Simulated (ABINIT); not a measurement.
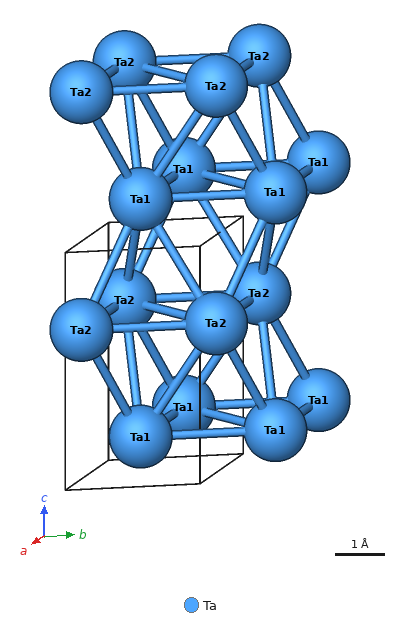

**Figure 1.** The input geometry (ball-and-stick view of the cell of the calculation, repeated 2 × 2 × 2, seen slightly off an axis; atoms are numbered from 1 in the order of the input). An atom can appear more than once, as a periodic image. Near neighbours in the periodic cell (some may lie outside the picture): Ta has 12 Ta at 2.84 to 3.01 Å.

**Phonon calculation of Ta (part 1 of 2)**

System: Ta (P6₃/mmc, 2 atoms in the cell).
Method: Kohn-Sham DFT of a periodic cell, LDA, PseudoDojo NC SR LDA v0.4.1 standard, no spin polarisation (ABINIT 10.8.3).

The structure derives from a Materials Project entry.

## Output
```
.Version 10.8.3 of ABINIT
 DATASET    1 : space group P6_3/m m c (#194); Bravais hP (primitive hexag.)
================================================================================
 Values of the parameters that define the memory need for DATASET  1.
     intxc =       0    ionmov =       0      iscf =       7    lmnmax =       8
     lnmax =       8     mgfft =      48  mpssoang =       4    mqgrid =    3001
     natom =       2  nloc_mem =       1    nspden =       1   nspinor =       1
    nsppol =       1      nsym =      24    n1xccc =    2501    ntypat =       1
    occopt =       4   xclevel =       1
       mpw =        1799          nfft =       34992          nkpt =          76
================================================================================
================================================================================

 DATASET    2 : space group P6_3/m m c (#194); Bravais hP (primitive hexag.)
================================================================================
 Values of the parameters that define the memory need for DATASET  2 (RF).
     intxc =       0      iscf =       7    lmnmax =       8     lnmax =       8
     mgfft =      48  mpssoang =       4    mqgrid =    3001     natom =       2
  nloc_mem =       1    nspden =       1   nspinor =       1    nsppol =       1
      nsym =      24    n1xccc =    2501    ntypat =       1    occopt =       4
   xclevel =       1
      nfft =       34992          nkpt =         436
================================================================================
================================================================================

--------------------------------------------------------------------------------
------------- Echo of variables that govern the present computation ------------
--------------------------------------------------------------------------------
 -outvars: echo values of preprocessed input variables --------
            acell      1.8897261259E+00  1.8897261259E+00  1.8897261259E+00 Bohr
              amu      1.80947900E+02
          chkprim           0
      chksymtnons           0
             ecut      2.90000000E+01 Hartree
           ecutsm      5.00000000E-01 Hartree
           getwfk1          0
           getwfk2          1
                       outvar_i_n : Printing only first  50 k-points.
              ixc           7
           jdtset        1    2
                       outvar_i_n : Printing only first  50 k-points.
           kptopt1          1
           kptopt2          2
         kptrlatt       12    0    0      0   12    0      0    0    6
          kptrlen      5.71418702E+01
            natom           2
            nband1         21
            nband2         21
           nbdbuf1          4
           nbdbuf2          2
           ndtset           2
            ngfft          27      27      48
             nkpt1         76
             nkpt2        436
            nline1          6
            nline2          4
             nqpt1          0
             nqpt2          1
            nstep          80
             nsym          24
           ntypat           1
                       prtocc : prtvol=0, do not print more k-points.
                       prtocc : prtvol=0, do not print more k-points.
           occopt           4
        optdriver1          0
        optdriver2          1
           prtden           0
        prtebands           0
           prteig           0
            prtwf1          1
            prtwf2          0
           rfphon1          0
           rfphon2          1
            rprim      2.8384089800E+00  0.0000000000E+00  0.0000000000E+00
                      -1.4192044900E+00  2.4581342800E+00  0.0000000000E+00
                       0.0000000000E+00  0.0000000000E+00  5.0396959100E+00
          spgroup         194
           tolsym      1.00000000E-06
           tolvrs1     1.00000000E-15
           tolvrs2     1.00000000E-08
           tolwfr1     1.00000000E-14
           tolwfr2     0.00000000E+00
           tsmear      3.67493222E-03 Hartree
            typat      1  1
                       outvars : Printing only first  50 k-points.
           xangst     -1.3354135165E-17  1.6387561867E+00  1.2599239775E+00
                       1.4192044900E+00  8.1937809333E-01  3.7797719325E+00
            xcart     -2.5235658110E-17  3.0968003799E+00  2.3809112569E+00
                       2.6819078028E+00  1.5484001900E+00  7.1427337708E+00
             xred      3.3333333333E-01  6.6666666667E-01  2.5000000000E-01
                       6.6666666667E-01  3.3333333333E-01  7.5000000000E-01
            znucl       73.00000

================================================================================

 chkinp: Checking input parameters for consistency, jdtset=   1.

 chkinp: Checking input parameters for consistency, jdtset=   2.

================================================================================
== DATASET  1 ==================================================================

--- !DatasetInfo
iteration_state: {dtset: 1, }
dimensions: {natom: 2, nkpt: 76, mband: 21, nsppol: 1, nspinor: 1, nspden: 1, mpw: 1799, }
cutoff_energies: {ecut:  29.0, pawecutdg:  -1.0, }
electrons: {nelect:   2.60000000E+01, charge:   0.00000000E+00, occopt:   4.00000000E+00, tsmear:   3.67493222E-03, }
meta: {optdriver: 0, ionmov: 0, optcell: 0, iscf: 7, paral_kgb: 0, }
...

 Exchange-correlation functional for the present dataset will be:
  LDA: Perdew-Wang 92 LSD fit to Ceperley-Alder data - ixc=7
  J.P.Perdew and Y.Wang, PRB 45, 13244 (1992)

 Real(R)+Recip(G) space primitive vectors, cartesian coordinates (Bohr,Bohr^-1):
 R(1)=  5.3638156  0.0000000  0.0000000  G(1)=  0.1864344  0.1076380  0.0000000
 R(2)= -2.6819078  4.6452006  0.0000000  G(2)=  0.0000000  0.2152760  0.0000000
 R(3)=  0.0000000  0.0000000  9.5236450  G(3)=  0.0000000  0.0000000  0.1050018
 Unit cell volume ucvol=  2.3729113E+02 bohr^3
 Angles (23,13,12)=  9.00000000E+01  9.00000000E+01  1.20000000E+02 degrees

 getcut: wavevector=  0.0000  0.0000  0.0000  ngfft=  27  27  48
         ecut(hartree)=     29.000   => boxcut(ratio)=   2.00154

--- Pseudopotential description ------------------------------------------------
- pspini: atom type   1  psp file is ./Ta.upf
  73.00000  13.00000  180309                  znucl, zion, pspdat
12 -1012 3 -1 1432                            pspcod,pspxc,lmax,lloc,mmax
     nproj     2     2     2     2

   1.12594883E+03                                ecore*ucvol(ha*bohr**3)
--------------------------------------------------------------------------------

================================================================================

--- !BeginCycle
iteration_state: {dtset: 1, }
solver: {iscf: 7, nstep: 80, nline: 6, wfoptalg: 0, }
tolerances: {tolwfr: 1.00E-14, tolvrs: 1.00E-15, }
...

     iter   Etot(hartree)      deltaE(h)  residm     vres2
 ETOT  1  -130.24707842925    -1.302E+02 4.862E-02 2.214E+01
 ETOT  2  -130.30518817113    -5.811E-02 1.232E-06 1.676E+00
 ETOT  3  -130.30569260301    -5.044E-04 1.676E-05 2.171E-03
 ETOT  4  -130.30569336787    -7.649E-07 2.673E-08 2.499E-05
 ETOT  5  -130.30569337588    -8.012E-09 3.561E-10 6.187E-07
 ETOT  6  -130.30569337609    -2.098E-10 8.338E-12 9.334E-10
 ETOT  7  -130.30569337609     0.000E+00 9.929E-15 1.480E-11
 ETOT  8  -130.30569337609     5.684E-13 9.991E-15 1.020E-12
 ETOT  9  -130.30569337609     4.547E-13 9.828E-15 1.062E-13
 ETOT 10  -130.30569337609     1.421E-13 9.996E-15 1.077E-15
 ETOT 11  -130.30569337609    -3.126E-13 9.927E-15 8.782E-19

 At SCF step   11  max residual=  9.93E-15 < tolwfr=  1.00E-14 AND vres2   =  8.78E-19 < tolvrs=  1.00E-15 =>converged.

 Cartesian components of stress tensor (hartree/bohr^3)
  sigma(1 1)=  5.67580524E-05  sigma(3 2)=  0.00000000E+00
  sigma(2 2)=  5.67581015E-05  sigma(3 1)=  0.00000000E+00
  sigma(3 3)= -4.00702002E-05  sigma(2 1)=  0.00000000E+00

--- !ResultsGS
iteration_state: {dtset: 1, }
comment   : Summary of ground state results
lattice_vectors:
- [  5.3638156,   0.0000000,   0.0000000, ]
- [ -2.6819078,   4.6452006,   0.0000000, ]
- [  0.0000000,   0.0000000,   9.5236450, ]
lattice_lengths: [   5.36382,    5.36382,    9.52365, ]
lattice_angles: [ 90.000,  90.000, 120.000, ] # degrees, (23, 13, 12)
lattice_volume:   2.3729113E+02
convergence: {deltae: -3.126E-13, res2:  8.782E-19, residm:  9.927E-15, diffor: null, }
etotal    :  -1.30305693E+02
entropy   :   0.00000000E+00
fermie    :   5.16617198E-01
cartesian_stress_tensor: # hartree/bohr^3
- [  5.67580524E-05,   0.00000000E+00,   0.00000000E+00, ]
- [  0.00000000E+00,   5.67581015E-05,   0.00000000E+00, ]
- [  0.00000000E+00,   0.00000000E+00,  -4.00702002E-05, ]
pressure_GPa:  -7.2028E-01
xred      :
- [  3.3333E-01,   6.6667E-01,   2.5000E-01, Ta]
- [  6.6667E-01,   3.3333E-01,   7.5000E-01, Ta]
cartesian_forces: # hartree/bohr
- [ -1.60640584E-27,   1.02020473E-26,  -0.00000000E+00, ]
- [  1.60640584E-27,  -1.02020473E-26,  -0.00000000E+00, ]
force_length_stats: {min:   1.03277446E-26, max:   1.03277446E-26, mean:   1.03277446E-26, }
...

 Integrated electronic density in atomic spheres:
 ------------------------------------------------
 Atom  Sphere_radius  Integrated_density
    1        2.00000          9.33615476
    2        2.00000          9.33615476
================================================================================

 ----iterations are completed or convergence reached----

 Mean square residual over all n,k,spin=   48.914E-16; max=  99.272E-16
 reduced coordinates (array xred) for    2 atoms
       0.333333333333      0.666666666667      0.250000000000
       0.666666666667      0.333333333333      0.750000000000
 rms dE/dt=  3.0666E-26; max dE/dt=  5.1699E-26; dE/dt below (all hartree)
    1       0.000000000000     -0.000000000000      0.000000000000
    2       0.000000000000      0.000000000000      0.000000000000

 cartesian coordinates (angstrom) at end:
    1     -0.00000000000000     1.63875618666667     1.25992397750000
    2      1.41920449000000     0.81937809333333     3.77977193250000

 cartesian forces (hartree/bohr) at end:
    1     -0.00000000000000     0.00000000000000    -0.00000000000000
    2      0.00000000000000    -0.00000000000000    -0.00000000000000
 frms,max,avg= 5.9627261E-27 1.0202047E-26   0.000E+00  0.000E+00  0.000E+00 h/b
```
